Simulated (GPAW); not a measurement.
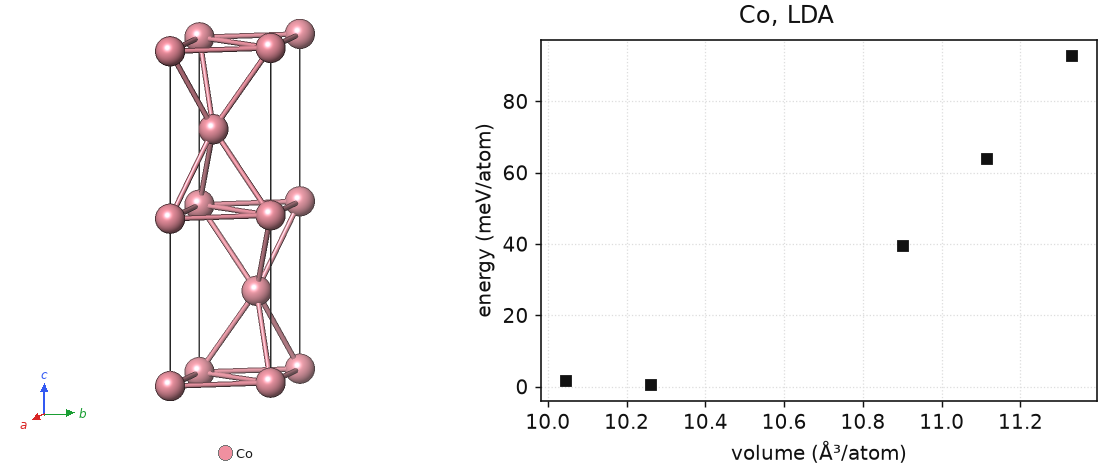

The picture above shows the energy against volume for Co, space group P6_3/mmc (No. 194). The conventional cell is drawn beside the plot.

Cell as given: a = 2.471 Å, b = 2.471 Å, c = 8.088 Å, α = 90.00°, β = 90.00°, γ = 120.00°; 4 atoms.

How it was computed, with GPAW 26.7.0: PAW DFT in plane waves, on a grid or in atomic orbitals, collinear spins; energies at scaled volumes of the given cell, shape and fractions fixed, counted from the fit's minimum, third-order Birch-Murnaghan fit. Level: LDA, collinear spin.

```tsv
setting	value
k mesh	8×8×3
occupations	Fermi–Dirac
smearing width	0.05 eV
potentials	GPAW PAW data sets (gpaw data 1.2.1)
wave cutoff	600 eV
program settings	basis pw
```

The points at volume 10.47 Å³/atom and 10.69 Å³/atom are left out of the plot. What values does the calculation give there?

```
volume (Å³/atom)  energy (meV/atom)
           10.47               7.21
           10.69              20.33
```

Keep in mind: coarse k mesh; the atomic fractions, and in a volume scan the shape, are frozen while scaling, which makes layered, chain and framework solids too stiff.

Cost: the LDA equation of state behind this (4 atoms in its input) took 9.4 min of wall time on one thread of Arm Neoverse V1. The host was shared with other jobs, which can slow a run.
